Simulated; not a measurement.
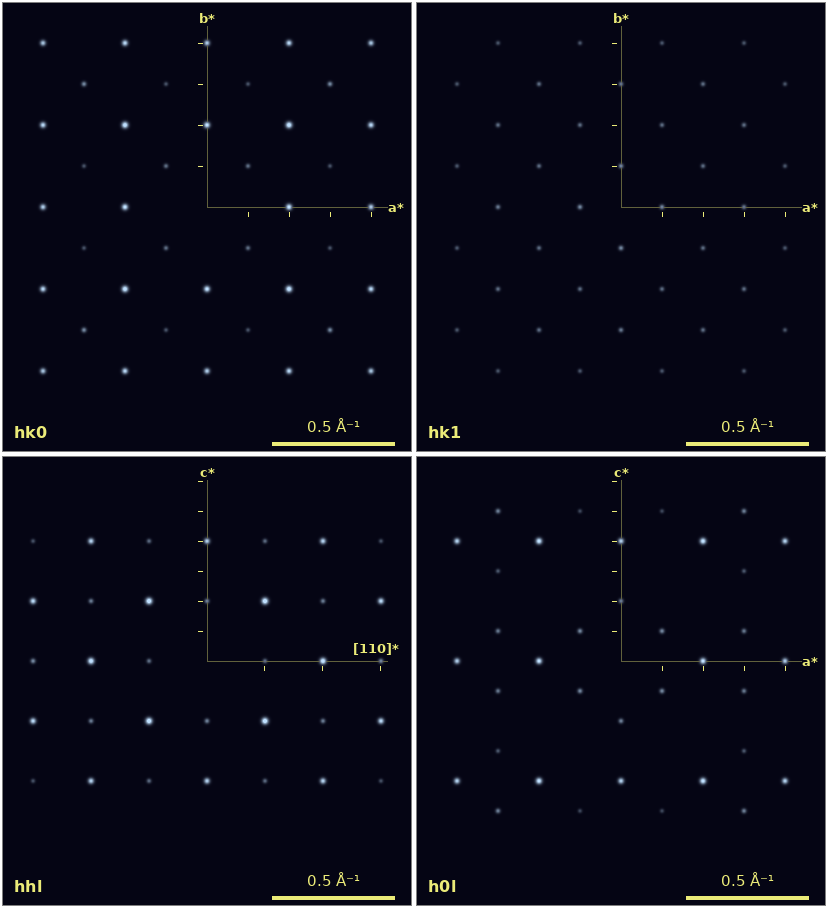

Simulated precession-type sections (X-rays; kinematic intensities, B = 0.5 Å²). The ticks mark integer indices of the conventional cell.

Read the reciprocal cell and give the direct cell.

a* = 0.169, b* = 0.169, c* = 0.123 Å⁻¹; the cell is tetragonal with a = 5.93 Å, c = 8.11 Å.

Which reflection conditions do the layers show?

Reflections are present only under these conditions. hkl: h + k + l = 2n; hk0: h + k = 2n; h0l: h + l = 2n; hhl: l = 2n; h00: h = 2n; 00l: l = 2n. The lattice is body-centred (I). A few very weak reflections are below the display threshold.

Which space groups fit?

The intensities have Laue symmetry 4/mmm (the hk0 layer shows 4mm, hk1 shows 4mm). With these conditions the candidates are I422 (No. 97), I4mm (No. 107), I-4m2 (No. 119), I-42m (No. 121), I4/mmm (No. 139). Diffraction geometry alone does not choose among them; the structure has I-42m. The compound is K3VO4. Structure: the input geometry of an electronic-structure calculation (not necessarily at equilibrium).

Timing: the run behind this (8 atoms in its input) took 12 s (wall time) on 2 threads (processor not recorded). The program was a development build.
